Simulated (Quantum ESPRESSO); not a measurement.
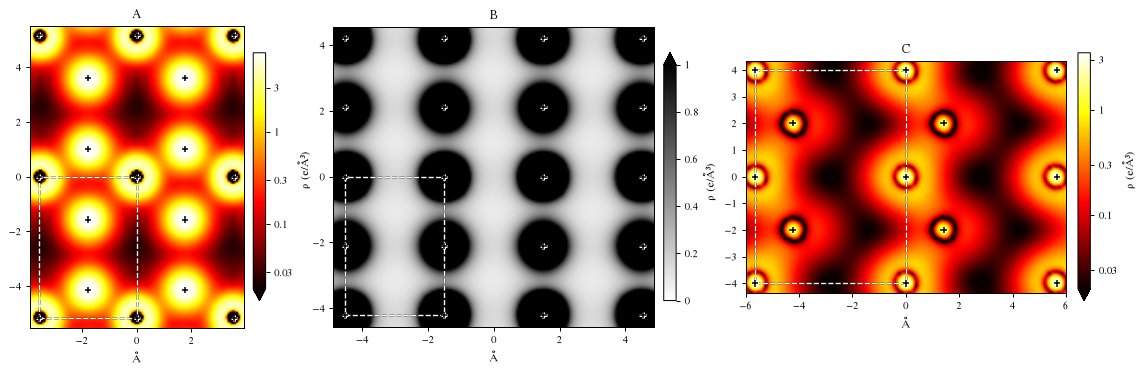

The valence charge density (pseudo) of 3 systems, each on a plane through atoms (crosses mark nuclei in the plane).

Computed with Kohn-Sham DFT of a periodic cell, PBEsol, GBRV 1.5 PBEsol in Quantum ESPRESSO 7.5.

System 1: CoO, the (100) plane of the conventional cell. Space group I4/mmm; computed pressure about −9 GPa in this cell.

System 2: HfO$_{2}$, the (010) plane of the conventional cell. Space group P4₂/nmc; a cell that goes back to a database of computed crystals (as listed there, or changed since), not necessarily the ambient phase.

```
CELL_PARAMETERS angstrom
3.55802 0.00000 0.00000
0.00000 3.55802 0.00000
0.00000 0.00000 5.17186
ATOMIC_POSITIONS crystal
Hf 0.00000 0.00000 0.00000
Hf 0.50000 0.50000 0.50000
O 0.00000 0.50000 0.19721
O 0.50000 0.00000 0.30279
O 0.50000 0.00000 0.80279
O 0.00000 0.50000 0.69721
```

System 3: AlAs, the (011) plane of the conventional cell. Space group F-43m.

```yaml
crystal:
  lattice:
    - [5.66080, 0.00000, 0.00000]
    - [0.00000, 0.00000, -5.66080]
    - [0.00000, 5.66080, 0.00000]
  atoms:
    - { symbol: As, position: [0.75000, 0.75000, 0.25000] }
    - { symbol: As, position: [0.25000, 0.75000, 0.75000] }
    - { symbol: As, position: [0.25000, 0.25000, 0.25000] }
    - { symbol: As, position: [0.75000, 0.25000, 0.75000] }
    - { symbol: Al, position: [0.50000, 0.50000, 0.00000] }
    - { symbol: Al, position: [0.00000, 0.50000, 0.50000] }
    - { symbol: Al, position: [0.00000, 0.00000, 0.00000] }
    - { symbol: Al, position: [0.50000, 0.00000, 0.50000] }
```

Match each panel to its system.

Answer. Panel A is system 2, HfO$_{2}$: the plane holds Hf and O. Hf–O (2.05 Å): ρ is about 0.72 e/Å³ halfway. Panel B is system 1, CoO: the plane holds Co and O. Co–O (2.11 Å): the density is about 0.44 e/Å³ at the midpoint. Panel C is system 3, AlAs: the plane holds As and Al. Al–As (2.45 Å): ρ is about 0.47 e/Å³ halfway.

Cost: 3 timed runs behind this (PBEsol single point; inputs of 2 to 6 atoms) took 8 s to 8.1 min of wall time each, on 2 MPI ranks of various AMD EPYC and Arm Neoverse processors. The hosts were shared, so the times are rough.
